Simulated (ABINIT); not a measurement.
## Run report: MoTe₂, optical-spectrum calculation (part 2 of 2)

Continued. System: MoTe₂ (P6₃/mmc, 6 atoms in the cell). Method: Kohn-Sham DFT of a periodic cell, PBE, PseudoDojo NC SR PBE v0.4.1 standard, no spin polarisation (ABINIT 10.8.3); cutoff 952.4 eV, 10×10×2 k-mesh, fixed occupations. The structure derives from an entry of the Crystallography Open Database.

Geometry of the input (Å; fractional positions):
```
3.5182  0.0000  0.0000
-1.7591  3.0469  0.0000
0.0000  0.0000  13.9736
Te 0.6667  0.3333  0.3790
Te 0.3333  0.6667  0.8790
Te 0.6667  0.3333  0.1210
Te 0.3333  0.6667  0.6210
Mo 0.6667  0.3333  0.7500
Mo 0.3333  0.6667  0.2500
```

## The program's output, continued
```
--- !ResultsGS
iteration_state: {dtset: 1, }
comment   : Summary of ground state results
lattice_vectors:
- [  6.6484345,   0.0000000,   0.0000000, ]
- [ -3.3242172,   5.7577131,   0.0000000, ]
- [  0.0000000,   0.0000000,  26.4062770, ]
lattice_lengths: [   6.64843,    6.64843,   26.40628, ]
lattice_angles: [ 90.000,  90.000, 120.000, ] # degrees, (23, 13, 12)
lattice_volume:   1.0108264E+03
convergence: {deltae:  7.049E-12, res2:  3.321E-13, residm:  7.435E-15, diffor: null, }
etotal    :  -5.60042420E+02
entropy   :   0.00000000E+00
fermie    :   2.92864942E-01
cartesian_stress_tensor: # hartree/bohr^3
- [ -9.43287374E-05,   0.00000000E+00,   0.00000000E+00, ]
- [  0.00000000E+00,  -9.43287379E-05,   0.00000000E+00, ]
- [  0.00000000E+00,   0.00000000E+00,  -1.18394128E-04, ]
pressure_GPa:   3.0113E+00
xred      :
- [  6.6667E-01,   3.3333E-01,   3.7900E-01, Te]
- [  3.3333E-01,   6.6667E-01,   8.7900E-01, Te]
- [  6.6667E-01,   3.3333E-01,   1.2100E-01, Te]
- [  3.3333E-01,   6.6667E-01,   6.2100E-01, Te]
- [  6.6667E-01,   3.3333E-01,   7.5000E-01, Mo]
- [  3.3333E-01,   6.6667E-01,   2.5000E-01, Mo]
cartesian_forces: # hartree/bohr
- [ -3.78004109E-28,  -3.11772534E-29,   4.67028088E-03, ]
- [  4.32004696E-28,   6.23545069E-29,   4.67028088E-03, ]
- [ -3.78004109E-28,  -3.11772534E-29,  -4.67028088E-03, ]
- [  4.32004696E-28,   6.23545069E-29,  -4.67028088E-03, ]
- [ -1.18801291E-27,   4.36481548E-28,  -1.44560290E-19, ]
- [  1.08001174E-27,  -4.98836055E-28,  -1.44560290E-19, ]
force_length_stats: {min:   1.44560290E-19, max:   4.67028088E-03, mean:   3.11352058E-03, }
...

 Integrated electronic density in atomic spheres:
 ------------------------------------------------
 Atom  Sphere_radius  Integrated_density
    1        2.00000         11.95294305
    2        2.00000         11.95294305
    3        2.00000         11.95294305
    4        2.00000         11.95294305
    5        2.00000         10.55062255
    6        2.00000         10.55062255
================================================================================

 ----iterations are completed or convergence reached----

 Mean square residual over all n,k,spin=   12.432E-18; max=  74.348E-16
 reduced coordinates (array xred) for    6 atoms
       0.666666666667      0.333333333333      0.379000000000
       0.333333333333      0.666666666667      0.879000000000
       0.666666666667      0.333333333333      0.121000000000
       0.333333333333      0.666666666667      0.621000000000
       0.666666666667      0.333333333333      0.750000000000
       0.333333333333      0.666666666667      0.250000000000
 rms dE/dt=  5.8136E-02; max dE/dt=  1.2332E-01; dE/dt below (all hartree)
    1       0.000000000000     -0.000000000000     -0.123324730341
    2      -0.000000000000      0.000000000000     -0.123324730341
    3       0.000000000000     -0.000000000000      0.123324730341
    4      -0.000000000000      0.000000000000      0.123324730341
    5       0.000000000000     -0.000000000000      0.000000000000
    6      -0.000000000000      0.000000000000      0.000000000000

 cartesian coordinates (angstrom) at end:
    1      1.75909999881762     1.01561685786707     5.29599439641302
    2     -0.00000000000000     2.03123371573414    12.28279439168086
    3      1.75909999881762     1.01561685786707     1.69080559885482
    4     -0.00000000000000     2.03123371573414     8.67760559412265
    5      1.75909999881762     1.01561685786707    10.48019999290175
    6     -0.00000000000000     2.03123371573414     3.49339999763392

 cartesian forces (hartree/bohr) at end:
    1     -0.00000000000000    -0.00000000000000     0.00467028087515
    2      0.00000000000000     0.00000000000000     0.00467028087515
    3     -0.00000000000000    -0.00000000000000    -0.00467028087515
    4      0.00000000000000     0.00000000000000    -0.00467028087515
    5     -0.00000000000000     0.00000000000000    -0.00000000000000
    6      0.00000000000000    -0.00000000000000    -0.00000000000000
 frms,max,avg= 2.2015915E-03 4.6702809E-03   0.000E+00  0.000E+00  0.000E+00 h/b

 cartesian forces (eV/Angstrom) at end:
    1     -0.00000000000000    -0.00000000000000     0.24015549845835
    2      0.00000000000000     0.00000000000000     0.24015549845835
    3     -0.00000000000000    -0.00000000000000    -0.24015549845835
    4      0.00000000000000     0.00000000000000    -0.24015549845835
    5     -0.00000000000000     0.00000000000000    -0.00000000000000
    6      0.00000000000000    -0.00000000000000    -0.00000000000000
 frms,max,avg= 1.1321039E-01 2.4015550E-01   0.000E+00  0.000E+00  0.000E+00 e/A
 length scales=  6.648434451700  6.648434451700 26.406276975100 bohr
              =  3.518199997635  3.518199997635 13.973599990536 angstroms
 Fermi (or HOMO) energy (hartree) =   0.29286   Average Vxc (hartree)=  -0.40476
 Eigenvalues (hartree) for nkpt=  14  k points:
 kpt#   1, nband= 46, wtk=  0.01000, kpt=  0.0000  0.0000  0.2500 (reduced coord)
  -1.94282   -1.94282   -1.05797   -1.05797   -1.05796   -1.05796   -1.05754   -1.05754
  -1.05754   -1.05754   -1.05577   -1.05577   -1.05573   -1.05573   -1.05539   -1.05539
  -1.05535   -1.05535   -1.05513   -1.05509   -1.05479   -1.05475   -0.99342   -0.99342
  -0.98788   -0.98788   -0.98788   -0.98788   -0.18564   -0.17779   -0.15156   -0.13900
   0.08145    0.11312    0.19244    0.22569    0.22569    0.22608    0.22608    0.24252
   0.25460    0.25460    0.25554    0.25554    0.28561    0.29286
 prteigrs : prtvol=0 or 1, do not print more k-points.

--- !EnergyTerms
iteration_state     : {dtset: 1, }
comment             : Components of total free energy in Hartree
kinetic             :  2.72880623940940E+02
hartree             :  1.39089430848908E+02
xc                  : -1.19296162710116E+02
Ewald energy        : -3.42379529336298E+02
psp_core            :  1.62750438691814E+01
local_psp           : -4.25730274668400E+02
non_local_psp       : -1.00881551473057E+02
total_energy        : -5.60042419528842E+02
total_energy_eV     : -1.52395305919330E+04
band_energy         : -5.73772939300271E+01
...

 Cartesian components of stress tensor (hartree/bohr^3)
  sigma(1 1)= -9.43287374E-05  sigma(3 2)=  0.00000000E+00
  sigma(2 2)= -9.43287379E-05  sigma(3 1)=  0.00000000E+00
  sigma(3 3)= -1.18394128E-04  sigma(2 1)=  0.00000000E+00

-Cartesian components of stress tensor (GPa)         [Pressure=  3.0113E+00 GPa]
- sigma(1 1)= -2.77524727E+00  sigma(3 2)=  0.00000000E+00
- sigma(2 2)= -2.77524729E+00  sigma(3 1)=  0.00000000E+00
- sigma(3 3)= -3.48327550E+00  sigma(2 1)=  0.00000000E+00

================================================================================
== DATASET  2 ==================================================================

--- !DatasetInfo
iteration_state: {dtset: 2, }
dimensions: {natom: 6, nkpt: 14, mband: 56, nsppol: 1, nspinor: 1, nspden: 1, mpw: 10028, }
cutoff_energies: {ecut:  35.0, pawecutdg:  -1.0, }
electrons: {nelect:   9.20000000E+01, charge:   0.00000000E+00, occopt:   1.00000000E+00, tsmear:   1.00000000E-02, }
meta: {optdriver: 0, ionmov: 0, optcell: 0, iscf: -2, paral_kgb: 0, }
...

 mkfilename : getden/=0, take file _DEN from output of DATASET   1.

 Exchange-correlation functional for the present dataset will be:
  GGA: Perdew-Burke-Ernzerhof functional - ixc=11
  J.P.Perdew, K.Burke, M.Ernzerhof, PRL 77, 3865 (1996)

 Real(R)+Recip(G) space primitive vectors, cartesian coordinates (Bohr,Bohr^-1):
 R(1)=  6.6484345  0.0000000  0.0000000  G(1)=  0.1504113  0.0868400  0.0000000
 R(2)= -3.3242172  5.7577131  0.0000000  G(2)=  0.0000000  0.1736801  0.0000000
 R(3)=  0.0000000  0.0000000 26.4062770  G(3)=  0.0000000  0.0000000  0.0378698
 Unit cell volume ucvol=  1.0108264E+03 bohr^3
 Angles (23,13,12)=  9.00000000E+01  9.00000000E+01  1.20000000E+02 degrees

 getcut: wavevector=  0.0000  0.0000  0.0000  ngfft=  36  36 144
         ecut(hartree)=     35.000   => boxcut(ratio)=   2.03322
--------------------------------------------------------------------------------

================================================================================
 Non-SCF case, kpt    1 (  0.00000  0.00000  0.25000), residuals and eigenvalues=
  4.39E-13  4.58E-13  5.43E-13  6.70E-13  2.22E-13  3.67E-13  8.98E-13  3.25E-13
  3.09E-13  7.20E-13  7.32E-13  3.92E-13  3.93E-13  4.47E-13  4.05E-13  6.66E-13
  6.50E-13  7.86E-13  8.62E-13  6.06E-13  7.01E-13  2.54E-13  1.66E-13  4.72E-13
  9.42E-13  2.13E-13  2.89E-13  2.93E-13  7.03E-13  3.01E-13  2.13E-13  3.60E-13
  3.91E-13  2.42E-13  7.20E-13  6.72E-13  4.38E-13  9.54E-13  8.30E-13  6.11E-13
  7.26E-13  5.04E-13  5.68E-13  3.97E-13  8.13E-13  8.20E-13  7.13E-13  8.20E-13
  3.28E-13  6.19E-13  6.06E-13  6.07E-13  7.69E-13  1.56E-12  6.00E-09  1.88E-07
 -1.9428E+00 -1.9428E+00 -1.0580E+00 -1.0580E+00 -1.0580E+00 -1.0580E+00
 -1.0575E+00 -1.0575E+00 -1.0575E+00 -1.0575E+00 -1.0558E+00 -1.0558E+00
 -1.0557E+00 -1.0557E+00 -1.0554E+00 -1.0554E+00 -1.0554E+00 -1.0554E+00
 -1.0551E+00 -1.0551E+00 -1.0548E+00 -1.0548E+00 -9.9342E-01 -9.9342E-01
 -9.8788E-01 -9.8788E-01 -9.8788E-01 -9.8788E-01 -1.8564E-01 -1.7779E-01
 -1.5156E-01 -1.3900E-01  8.1447E-02  1.1312E-01  1.9244E-01  2.2569E-01
  2.2569E-01  2.2608E-01  2.2608E-01  2.4252E-01  2.5460E-01  2.5460E-01
  2.5554E-01  2.5554E-01  2.8561E-01  2.9286E-01  3.9987E-01  3.9987E-01
  4.0264E-01  4.0264E-01  4.0979E-01  4.0979E-01  4.1586E-01  4.1586E-01
  5.0695E-01  5.1888E-01
 prteigrs : prtvol=0 or 1, do not print more k-points.

--- !ResultsGS
iteration_state: {dtset: 2, }
comment   : Summary of ground state results
lattice_vectors:
- [  6.6484345,   0.0000000,   0.0000000, ]
- [ -3.3242172,   5.7577131,   0.0000000, ]
- [  0.0000000,   0.0000000,  26.4062770, ]
lattice_lengths: [   6.64843,    6.64843,   26.40628, ]
lattice_angles: [ 90.000,  90.000, 120.000, ] # degrees, (23, 13, 12)
lattice_volume:   1.0108264E+03
convergence: {deltae:  0.000E+00, res2:  0.000E+00, residm:  9.951E-13, diffor:  0.000E+00, }
etotal    :  -5.60042420E+02
entropy   :   0.00000000E+00
fermie    :   2.92864942E-01
cartesian_stress_tensor: null
pressure_GPa: null
xred      :
- [  6.6667E-01,   3.3333E-01,   3.7900E-01, Te]
- [  3.3333E-01,   6.6667E-01,   8.7900E-01, Te]
- [  6.6667E-01,   3.3333E-01,   1.2100E-01, Te]
- [  3.3333E-01,   6.6667E-01,   6.2100E-01, Te]
- [  6.6667E-01,   3.3333E-01,   7.5000E-01, Mo]
- [  3.3333E-01,   6.6667E-01,   2.5000E-01, Mo]
cartesian_forces: null
force_length_stats: {min: null, max: null, mean: null, }
...

 Integrated electronic density in atomic spheres:
 ------------------------------------------------
 Atom  Sphere_radius  Integrated_density
    1        2.00000         11.95294305
    2        2.00000         11.95294305
    3        2.00000         11.95294305
    4        2.00000         11.95294305
    5        2.00000         10.55062255
    6        2.00000         10.55062255
================================================================================

 ----iterations are completed or convergence reached----

 Mean square residual over all n,k,spin=   52.444E-14; max=  99.513E-14
 reduced coordinates (array xred) for    6 atoms
       0.666666666667      0.333333333333      0.379000000000
       0.333333333333      0.666666666667      0.879000000000
       0.666666666667      0.333333333333      0.121000000000
       0.333333333333      0.666666666667      0.621000000000
       0.666666666667      0.333333333333      0.750000000000
       0.333333333333      0.666666666667      0.250000000000

 cartesian coordinates (angstrom) at end:
    1      1.75909999881762     1.01561685786707     5.29599439641302
    2     -0.00000000000000     2.03123371573414    12.28279439168086
    3      1.75909999881762     1.01561685786707     1.69080559885482
    4     -0.00000000000000     2.03123371573414     8.67760559412265
    5      1.75909999881762     1.01561685786707    10.48019999290175
    6     -0.00000000000000     2.03123371573414     3.49339999763392
 length scales=  6.648434451700  6.648434451700 26.406276975100 bohr
              =  3.518199997635  3.518199997635 13.973599990536 angstroms
 Eigenvalues (hartree) for nkpt=  14  k points:
 kpt#   1, nband= 56, wtk=  0.01000, kpt=  0.0000  0.0000  0.2500 (reduced coord)
  -1.94282   -1.94282   -1.05797   -1.05797   -1.05796   -1.05796   -1.05754   -1.05754
  -1.05754   -1.05754   -1.05577   -1.05577   -1.05573   -1.05573   -1.05539   -1.05539
  -1.05535   -1.05535   -1.05513   -1.05509   -1.05479   -1.05475   -0.99342   -0.99342
  -0.98788   -0.98788   -0.98788   -0.98788   -0.18564   -0.17779   -0.15156   -0.13900
   0.08145    0.11312    0.19244    0.22569    0.22569    0.22608    0.22608    0.24252
   0.25460    0.25460    0.25554    0.25554    0.28561    0.29286    0.39987    0.39987
   0.40264    0.40264    0.40979    0.40979    0.41586    0.41586    0.50695    0.51888
 prteigrs : prtvol=0 or 1, do not print more k-points.

================================================================================
== DATASET  3 ==================================================================

--- !DatasetInfo
iteration_state: {dtset: 3, }
dimensions: {natom: 6, nkpt: 14, mband: 52, nsppol: 1, nspinor: 1, nspden: 1, mpw: 10028, }
cutoff_energies: {ecut:  35.0, pawecutdg:  -1.0, }
electrons: {nelect:   9.20000000E+01, charge:   0.00000000E+00, occopt:   1.00000000E+00, tsmear:   1.00000000E-02, }
meta: {optdriver: 8, wfk_task: 7, }
...

 mkfilename : getwfk/=0, take file _WFK from output of DATASET   2.

 Exchange-correlation functional for the present dataset will be:
  GGA: Perdew-Burke-Ernzerhof functional - ixc=11
  J.P.Perdew, K.Burke, M.Ernzerhof, PRL 77, 3865 (1996)

--------------------------------------------------------------------------------

 Computation of velocity matrix elements (DDK)

 Parameters extracted from the Abinit header:
    ecut:     35.0
    nkpt:    200
    mband:   56
    nsppol:  1
    nspinor: 1
    useylm:  0
    inclvkb: 2
    bmin: 1, bmax: 56
    Computing diagonal and off-diagonal matrix elements
    Between band index bmin: 1, bmax: 56

== END DATASET(S) ==============================================================
================================================================================

 -outvars: echo values of variables after computation  --------
            acell      6.6484344517E+00  6.6484344517E+00  2.6406276975E+01 Bohr
           etotal1    -5.6004241953E+02
           etotal3     0.0000000000E+00
            fcart1    -3.7800410907E-28 -3.1177253446E-29  4.6702808752E-03
                       4.3200469608E-28  6.2354506892E-29  4.6702808752E-03
                      -3.7800410907E-28 -3.1177253446E-29 -4.6702808752E-03
                       4.3200469608E-28  6.2354506892E-29 -4.6702808752E-03
                      -1.1880129142E-27  4.3648154824E-28 -1.4456028966E-19
                       1.0800117402E-27 -4.9883605513E-28 -1.4456028966E-19
            fcart3     0.0000000000E+00  0.0000000000E+00  0.0000000000E+00
                       0.0000000000E+00  0.0000000000E+00  0.0000000000E+00
                       0.0000000000E+00  0.0000000000E+00  0.0000000000E+00
                       0.0000000000E+00  0.0000000000E+00  0.0000000000E+00
                       0.0000000000E+00  0.0000000000E+00  0.0000000000E+00
                       0.0000000000E+00  0.0000000000E+00  0.0000000000E+00
            rprim      1.0000000000E+00  0.0000000000E+00  0.0000000000E+00
                      -5.0000000000E-01  8.6602540380E-01  0.0000000000E+00
                       0.0000000000E+00  0.0000000000E+00  1.0000000000E+00
           strten1    -9.4328737364E-05 -9.4328737939E-05 -1.1839412768E-04
                       0.0000000000E+00  0.0000000000E+00  0.0000000000E+00
           strten3     0.0000000000E+00  0.0000000000E+00  0.0000000000E+00
                       0.0000000000E+00  0.0000000000E+00  0.0000000000E+00
           xangst      1.7590999988E+00  1.0156168579E+00  5.2959943964E+00
                      -6.5099777377E-17  2.0312337157E+00  1.2282794392E+01
                       1.7590999988E+00  1.0156168579E+00  1.6908055989E+00
                      -6.5099777377E-17  2.0312337157E+00  8.6776055941E+00
                       1.7590999988E+00  1.0156168579E+00  1.0480199993E+01
                      -6.5099777377E-17  2.0312337157E+00  3.4933999976E+00
             xred      6.6666666667E-01  3.3333333333E-01  3.7900000000E-01
                       3.3333333333E-01  6.6666666667E-01  8.7900000000E-01
                       6.6666666667E-01  3.3333333333E-01  1.2100000000E-01
                       3.3333333333E-01  6.6666666667E-01  6.2100000000E-01
                       6.6666666667E-01  3.3333333333E-01  7.5000000000E-01
                       3.3333333333E-01  6.6666666667E-01  2.5000000000E-01
 Calculation completed.
```

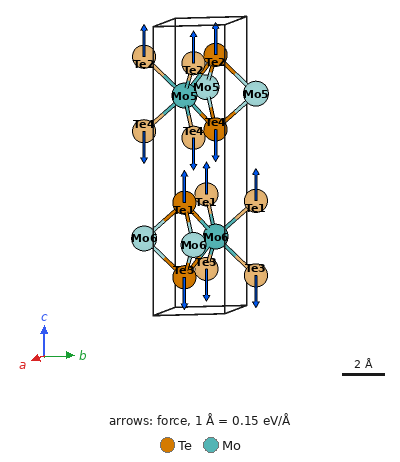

Forces on the atoms as blue arrows (ball-and-stick view of the cell of the calculation, seen slightly off an axis; neighbours outside the cell are drawn fainter; atoms are numbered from 1 in the order of the input). The largest act on all 4 Te atoms (0.24 eV/Å). The geometry is not a stationary point of this energy.

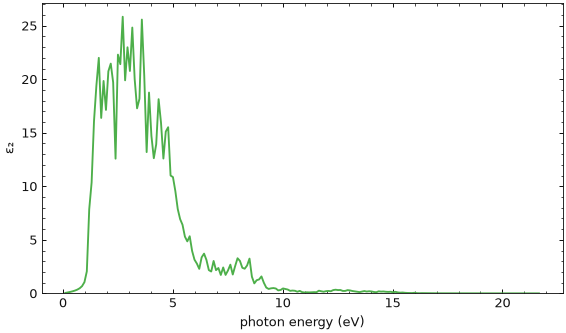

Imaginary part of the dielectric function (first component that the program prints). The highest peak, 25.8, lies at 2.72 eV.
